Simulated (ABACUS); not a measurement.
# Run report: Ni, single-point calculation at one volume of an equation of state (part 2 of 2)

Ni (1 atom in the cell); Kohn-Sham DFT of a periodic cell, PBE, PseudoDojo NC SR 0.4.1 PBE standard, spin-polarised (ABACUS 3.10.1); cutoff 1360.57 eV, 13×13×13 k-mesh, fermi-dirac of 0.05 eV, collinear spins. The structure derives from a Materials Project entry. It belongs to a series of runs on one base structure; here: volume scaled by 0.98.

Geometry of the input (Å; fractional positions):
```
-1.3744  1.3744  1.3744
1.3744  -1.3744  1.3744
1.3744  1.3744  -1.3744
Ni 0.0000  0.0000  0.0000
```

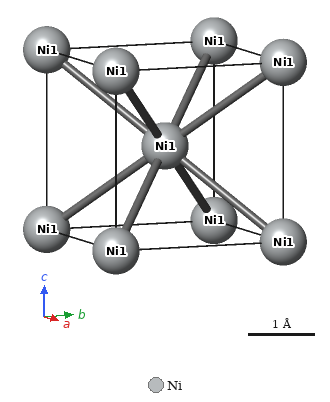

**Figure 1.** The input geometry (ball-and-stick view of the cell 2 times as large as that of the calculation, set on its symmetry axes, seen slightly off an axis; atoms are numbered from 1 in the order of the input).

### Log, continued
```
----------------------------------------------------------

 LCAO ALGORITHM --------------- ION=   1  ELEC=   7--------------------------------
          total magnetism (Bohr mag/cell) = 0.594778
       absolute magnetism (Bohr mag/cell) = 0.656159
                        nelec for spin up = 9.29739
                      nelec for spin down = 8.70261

 Density error is 6.10969584621e-05
----------------------------------------------------------
     Energy           Rydberg                 eV
----------------------------------------------------------
 E_KohnSham     -335.5688080650      -4565.6478607526
 E_Harris       -335.5683868845      -4565.6421302971
 E_Fermi        1.4372476514         19.5547574960
----------------------------------------------------------

 LCAO ALGORITHM --------------- ION=   1  ELEC=   8--------------------------------
          total magnetism (Bohr mag/cell) = 0.59464
       absolute magnetism (Bohr mag/cell) = 0.656058
                        nelec for spin up = 9.29732
                      nelec for spin down = 8.70268

 Density error is 1.29938157718e-05
----------------------------------------------------------
     Energy           Rydberg                 eV
----------------------------------------------------------
 E_KohnSham     -335.5688080661      -4565.6478607680
 E_Harris       -335.5689897733      -4565.6503330200
 E_Fermi        1.4372441455         19.5547097953
----------------------------------------------------------

 LCAO ALGORITHM --------------- ION=   1  ELEC=   9--------------------------------
          total magnetism (Bohr mag/cell) = 0.5948
       absolute magnetism (Bohr mag/cell) = 0.656249
                        nelec for spin up = 9.2974
                      nelec for spin down = 8.7026

 Density error is 6.12185716479e-06
----------------------------------------------------------
     Energy           Rydberg                 eV
----------------------------------------------------------
 E_KohnSham     -335.5688080682      -4565.6478607952
 E_Harris       -335.5689189632      -4565.6493695998
 E_Fermi        1.4372543313         19.5548483805
----------------------------------------------------------

 LCAO ALGORITHM --------------- ION=   1  ELEC=  10--------------------------------
          total magnetism (Bohr mag/cell) = 0.594758
       absolute magnetism (Bohr mag/cell) = 0.656197
                        nelec for spin up = 9.29738
                      nelec for spin down = 8.70262

 Density error is 1.852781647e-06
----------------------------------------------------------
     Energy           Rydberg                 eV
----------------------------------------------------------
 E_KohnSham     -335.5688080683      -4565.6478607972
 E_Harris       -335.5687934618      -4565.6476620661
 E_Fermi        1.4372492654         19.5547794551
----------------------------------------------------------

 LCAO ALGORITHM --------------- ION=   1  ELEC=  11--------------------------------
          total magnetism (Bohr mag/cell) = 0.594747
       absolute magnetism (Bohr mag/cell) = 0.656182
                        nelec for spin up = 9.29737
                      nelec for spin down = 8.70263

 Density error is 6.29571420653e-07
----------------------------------------------------------
     Energy           Rydberg                 eV
----------------------------------------------------------
 E_KohnSham     -335.5688080683      -4565.6478607972
 E_Harris       -335.5688158855      -4565.6479671557
 E_Fermi        1.4372485331         19.5547694920
----------------------------------------------------------

 LCAO ALGORITHM --------------- ION=   1  ELEC=  12--------------------------------
          total magnetism (Bohr mag/cell) = 0.594745
       absolute magnetism (Bohr mag/cell) = 0.656181
                        nelec for spin up = 9.29737
                      nelec for spin down = 8.70263

 Density error is 2.1294792607e-07
----------------------------------------------------------
     Energy           Rydberg                 eV
----------------------------------------------------------
 E_KohnSham     -335.5688080684      -4565.6478607982
 E_Harris       -335.5688117140      -4565.6479103998
 E_Fermi        1.4372482282         19.5547653445
----------------------------------------------------------

 LCAO ALGORITHM --------------- ION=   1  ELEC=  13--------------------------------
          total magnetism (Bohr mag/cell) = 0.594745
       absolute magnetism (Bohr mag/cell) = 0.656181
                        nelec for spin up = 9.29737
                      nelec for spin down = 8.70263

 Density error is 2.80477602181e-08
----------------------------------------------------------
     Energy           Rydberg                 eV
----------------------------------------------------------
 E_KohnSham     -335.5688080683      -4565.6478607977
 E_KS(sigma->0) -335.5682798108      -4565.6406734850
 E_Harris       -335.5688070446      -4565.6478468689
 E_band         -18.9502923331       -257.8319544957
 E_one_elec     -156.8640853434      -2134.2453722290
 E_Hartree      91.1808153265        1240.5786367257
 E_xc           -42.8959537293       -583.6293918626
 E_Ewald        -226.9885278070      -3088.3373588065
 E_entropy(-TS) -0.0010565151        -0.0143746253
 E_descf        0.0000000000         0.0000000000
 E_exx          0.0000000000         0.0000000000
 E_Fermi        1.4372481281         19.5547639818
----------------------------------------------------------

 charge density convergence is achieved
 final etot is -4565.6478608 eV
 EFERMI = 19.554763982 eV

 STATE ENERGY(eV) AND OCCUPATIONS    NSPIN == 2
SPIN UP :
 1/84 kpoint (Cartesian) = 0.0000 0.0000 0.0000 (300 pws)
       1       -83.9253    0.000455166
       2       -44.1798    0.000455166
       3       -44.1798    0.000455166
       4       -44.1798    0.000455166
       5        10.2742    0.000455166
       6        17.0843    0.000455166
       7        17.0843    0.000455166
       8        17.0843    0.000455166
       9        18.6142    0.000455166
      10        18.6142    0.000455166
      11        47.5933        0.00000
      12        47.5933        0.00000
      13        47.5933        0.00000
      14        53.4750        0.00000

 2/84 kpoint (Cartesian) = 0.027984 -0.027984 0.0000 (295 pws)
       1       -83.9227     0.00546199
       2       -44.1952     0.00546199
       3       -44.1851     0.00546199
       4       -44.1798     0.00546199
       5        10.5279     0.00546199
       6        17.0242     0.00546199
       7        17.0790     0.00546199
       8        17.2026     0.00546199
       9        18.5525     0.00546199
      10        18.6167     0.00546199
      11        45.4688        0.00000
      12        47.0523        0.00000
      13        47.2600        0.00000
      14        50.4106        0.00000

 3/84 kpoint (Cartesian) = 0.055967 -0.055967 0.0000 (293 pws)
       1       -83.9155     0.00546199
       2       -44.2377     0.00546199
       3       -44.1998     0.00546199
       4       -44.1796     0.00546199
       5        11.2653     0.00546199
       6        16.8602     0.00546199
       7        17.0445     0.00546199
       8        17.5404     0.00546199
       9        18.4288     0.00546199
      10        18.6285     0.00546199
      11        41.1170        0.00000
      12        45.5371        0.00000
      13        46.1071        0.00000
      14        47.4940        0.00000

 4/84 kpoint (Cartesian) = 0.083951 -0.083951 0.0000 (291 pws)
       1       -83.9052     0.00546199
       2       -44.2974     0.00546199
       3       -44.2204     0.00546199
       4       -44.1793     0.00546199
       5        12.3913     0.00546199
       6        16.6346     0.00546199
       7        16.9900     0.00546199
       8        18.0442     0.00546199
       9        18.3652     0.00546199
      10        18.6554     0.00546199
      11        36.7903        0.00000
      12        43.2006        0.00000
      13        44.9216        0.00000
      14        45.3353        0.00000

 5/84 kpoint (Cartesian) = 0.11193 -0.11193 0.0000 (289 pws)
       1       -83.8944     0.00546199
       2       -44.3603     0.00546199
       3       -44.2422     0.00546199
       4       -44.1790     0.00546199
       5        13.6241     0.00546199
       6        16.4019     0.00546199
       7        17.1605     0.00546199
       8        18.4028     0.00546199
       9        18.6208     0.00546199
      10        18.6964     0.00546199
      11        32.7777        0.00000
      12        41.2844        0.00000
      13        42.7806        0.00000
      14        44.8410        0.00000

 6/84 kpoint (Cartesian) = 0.13992 -0.13992 0.0000 (289 pws)
       1       -83.8855     0.00546199
       2       -44.4122     0.00546199
       3       -44.2603     0.00546199
       4       -44.1788     0.00546199
       5        14.3964     0.00546199
       6        16.2143     0.00546199
       7        18.0601     0.00546199
       8        18.5032     0.00546199
       9        18.7404     0.00546199
      10        19.1388     0.00546066
      11        29.2575    2.88926e-87
      12        39.9763        0.00000
      13        41.2100        0.00000
      14        44.5861        0.00000

[... levels at 162 further k points ...]

-------------------------------------------------
 Total Magnetism (uB)
-------------------------------------------------
                        Ni1         0.5947449224
-------------------------------------------------

 correction force for each atom along direction 1 is -1.06013e-13
 correction force for each atom along direction 2 is -3.82161e-16
 correction force for each atom along direction 3 is -3.23896e-14
------------------------------------------------------------------------------------------
 TOTAL-FORCE (eV/Angstrom)
------------------------------------------------------------------------------------------
                       Ni1         0.0000000000         0.0000000000         0.0000000000
------------------------------------------------------------------------------------------

----------------------------------------------------------------
 TOTAL-STRESS (KBAR)
----------------------------------------------------------------
       133.6219874345         0.0000000000        -0.0000000000
        -0.0000000000       133.6219874345         0.0000000000
        -0.0000000000         0.0000000000       133.6219874345
----------------------------------------------------------------
 TOTAL-PRESSURE: 133.621987 KBAR

 --------------------------------------------
 !FINAL_ETOT_IS -4565.6478607976623607 eV
 --------------------------------------------
```

### Standard output
```
ABACUS v3.10.1

               Atomic-orbital Based Ab-initio Computation at UStc

%%%%%%%%%%%%%%%%%%%%%%%%%%%%%%%%%%%%%%%%%%%%%%%%%%%%%%%%%%%%%%%%%%%%%%%%%%%%%%%%%%%%%%%%%%%%%%%%%%%%%%%%%
 Warning: the number of valence electrons in pseudopotential > 10 for Ni: [Ar] 3d8 4s2
 Pseudopotentials with additional electrons can yield (more) accurate outcomes, but may be less efficient.
 If you're confident that your chosen pseudopotential is appropriate, you can safely ignore this warning.
%%%%%%%%%%%%%%%%%%%%%%%%%%%%%%%%%%%%%%%%%%%%%%%%%%%%%%%%%%%%%%%%%%%%%%%%%%%%%%%%%%%%%%%%%%%%%%%%%%%%%%%%%

 UNIFORM GRID DIM        : 30 * 30 * 30
 UNIFORM GRID DIM(BIG)   : 15 * 15 * 15
 ---------------------------------------------------------
 Self-consistent calculations for electrons
 ---------------------------------------------------------
 SPIN    KPOINTS         PROCESSORS  THREADS     NBASE
 2       168             4           4           26
 ---------------------------------------------------------
 Use Systematically Improvable Atomic bases
 ---------------------------------------------------------
 ELEMENT ORBITALS        NBASE       NATOM       XC
 Ni      3s2p2d1f-7au    26          1
 ---------------------------------------------------------
 Initial plane wave basis and FFT box
 ---------------------------------------------------------
 -------------------------------------------
 SELF-CONSISTENT :
 -------------------------------------------
 START CHARGE      : atomic
 ITER      TMAG       AMAG        ETOT/eV          EDIFF/eV         DRHO
 GE1      6.53e-01   6.79e-01  -4.56562753e+03   0.00000000e+00   2.2134e-02
 GE2      5.60e-01   6.38e-01  -4.56564799e+03  -2.04562260e-02   1.0340e-02
 GE3      5.85e-01   6.46e-01  -4.56564756e+03   4.24946600e-04   4.3658e-03
 GE4      5.98e-01   6.56e-01  -4.56564781e+03  -2.51150896e-04   1.6317e-03
 GE5      5.95e-01   6.57e-01  -4.56564786e+03  -4.43516826e-05   2.3301e-04
 GE6      5.95e-01   6.56e-01  -4.56564786e+03  -2.00977283e-06   1.2498e-04
 GE7      5.95e-01   6.56e-01  -4.56564786e+03  -3.32143502e-07   6.1097e-05
 GE8      5.95e-01   6.56e-01  -4.56564786e+03  -1.53549722e-08   1.2994e-05
 GE9      5.95e-01   6.56e-01  -4.56564786e+03  -2.72675660e-08   6.1219e-06
 GE10     5.95e-01   6.56e-01  -4.56564786e+03  -1.92265845e-09   1.8528e-06
 GE11     5.95e-01   6.56e-01  -4.56564786e+03  -6.96054951e-12   6.2957e-07
 GE12     5.95e-01   6.56e-01  -4.56564786e+03  -1.04098885e-09   2.1295e-07
 GE13     5.95e-01   6.56e-01  -4.56564786e+03   5.46016440e-10   2.8048e-08
----------------------------------------------------------------
 TOTAL-STRESS (KBAR)
----------------------------------------------------------------
       133.6219874345         0.0000000000        -0.0000000000
        -0.0000000000       133.6219874345         0.0000000000
        -0.0000000000         0.0000000000       133.6219874345
----------------------------------------------------------------
 TOTAL-PRESSURE: 133.621987 KBAR
```

### File mulliken.txt
```
 0
CALCULATE THE MULLIkEN ANALYSIS FOR EACH ATOM
 Total charge of spin 1:	9.297
 Total charge of spin 2:	8.703
 Total charge:	18
Decomposed Mulliken populations
0                             Zeta of Ni              Spin 1              Spin 2                 Sum                Diff
s                                      0              0.9991              1.0015              2.0005             -0.0024
s                                      1              0.2301              0.2309              0.4610             -0.0007
s                                      2              0.0192              0.0147              0.0339              0.0045
SUM OVER M+Zeta                                       1.2484              1.2470              2.4954              0.0014

pz                                     0              1.0014              1.0016              2.0030             -0.0002
px                                     0              1.0011              1.0014              2.0026             -0.0003
py                                     0              1.0012              1.0012              2.0025              0.0000
SUM OVER M                                            3.0038              3.0043              6.0081             -0.0005
pz                                     1              0.0840              0.0829              0.1669              0.0010
px                                     1              0.1309              0.1353              0.2662             -0.0044
py                                     1              0.0893              0.0922              0.1814             -0.0029
SUM OVER M                                            0.3042              0.3104              0.6145             -0.0062
SUM OVER M+Zeta                                       3.3080              3.3147              6.6226             -0.0067

dz^2                                   0              0.9332              0.8889              1.8220              0.0443
dxz                                    0              0.9174              0.7789              1.6963              0.1385
dyz                                    0              0.9287              0.7134              1.6420              0.2153
dx^2-y^2                               0              0.9387              0.8383              1.7770              0.1005
dxy                                    0              0.9179              0.7969              1.7148              0.1210
SUM OVER M                                            4.6359              4.0163              8.6522              0.6196
dz^2                                   1              0.0213              0.0237              0.0450             -0.0024
dxz                                    1              0.0119              0.0156              0.0275             -0.0037
dyz                                    1              0.0096              0.0115              0.0211             -0.0019
dx^2-y^2                               1              0.0163              0.0196              0.0359             -0.0033
dxy                                    1              0.0214              0.0279              0.0494             -0.0065
SUM OVER M                                            0.0805              0.0983              0.1788             -0.0178
SUM OVER M+Zeta                                       4.7164              4.1146              8.8310              0.6018

fz^3                                   0              0.0030              0.0033              0.0063             -0.0003
fxz^2                                  0              0.0042              0.0046              0.0088             -0.0003
fyz^2                                  0              0.0034              0.0037              0.0071             -0.0003
fzx^2-zy^2                             0              0.0037              0.0039              0.0076             -0.0003
fxyz                                   0              0.0031              0.0028              0.0059              0.0003
fx^3-3*xy^2                            0              0.0041              0.0044              0.0085             -0.0004
f3yx^2-y^3                             0              0.0032              0.0036              0.0068             -0.0004
SUM OVER M                                            0.0246              0.0263              0.0510             -0.0017
SUM OVER M+Zeta                                       0.0246              0.0263              0.0510             -0.0017

SUM OVER M+Zeta+L                                     9.2974              8.7026             18.0000              0.5947

Total Charge on atom:                 Ni             18.0000
Total Magnetism on atom:              Ni              0.5947
```

### Key numbers

| quantity | value |
| --- | --- |
| outcome | converged |
| space group (tolerance 0.01 Å) | Im-3m (229) |
| electrons treated | 18 |
| free energy | −4565.6479 eV |
| Fermi energy | 19.555 eV |
| gap on the k-point mesh | none (metallic) |
| net moment of the cell | 0.59 μB |
| integrated absolute moment | 0.66 μB |
| pressure | 13.36 GPa |
| largest force (length of the vector) | under 0.001 eV/Å |

### Remarks

Points of doubt noted for this run: home made orbitals. The cell is under a pressure of 13.4 GPa at this level, so it is not at its volume of zero pressure.

Hardware used: 4 MPI ranks of AMD EPYC 7B13 (Zen 3). The host was shared with other jobs.
